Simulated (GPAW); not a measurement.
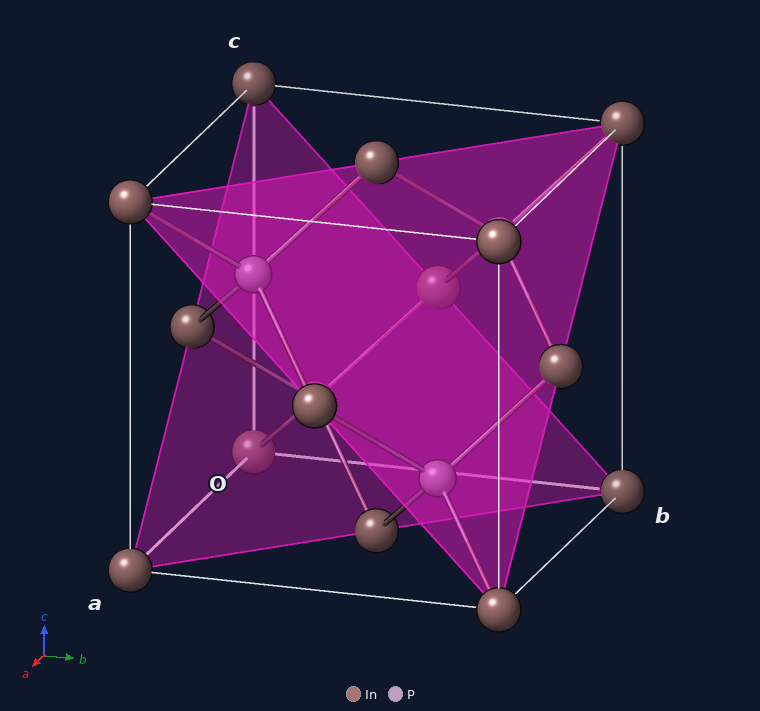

Every member of one family of equally spaced planes, hx + ky + lz = a whole number, that cuts the unit cell is shaded (one member passes through the origin O, touching the cell only at an edge or corner). Crystal: InP, an entry of the Crystallography Open Database, as set up for an electronic-structure calculation. Symmetry computed with spglib at a tolerance of 0.002 Å; standard conventional cell.

a = 5.861 Å, b = 5.861 Å, c = 5.861 Å, α = 90.00°, β = 90.00°, γ = 90.00°.

Q: Which (hkl) family is drawn?

A: (1 1 1); the opposite sign names the same planes. The member next to the origin meets the axes a at 1, b at 1, c at 1.

Q: What is the spacing?

A: d = 3.384 Å.

Q: Which atoms of the cell lie in these planes (within 0.03 Å)?

A: all 4 In.

Q: The space group is F-43m (No. 216). How many reflections hkl are equivalent to this one (itself included), and does it occur?

A: 8 reflections are equivalent in the Laue class m-3m. The space group allows the reflection.

Cost: a run of the PBE single point behind this (2 atoms in its input) needed 18 s on one thread of Arm Neoverse V1. The host was shared with other jobs, which can slow a run.
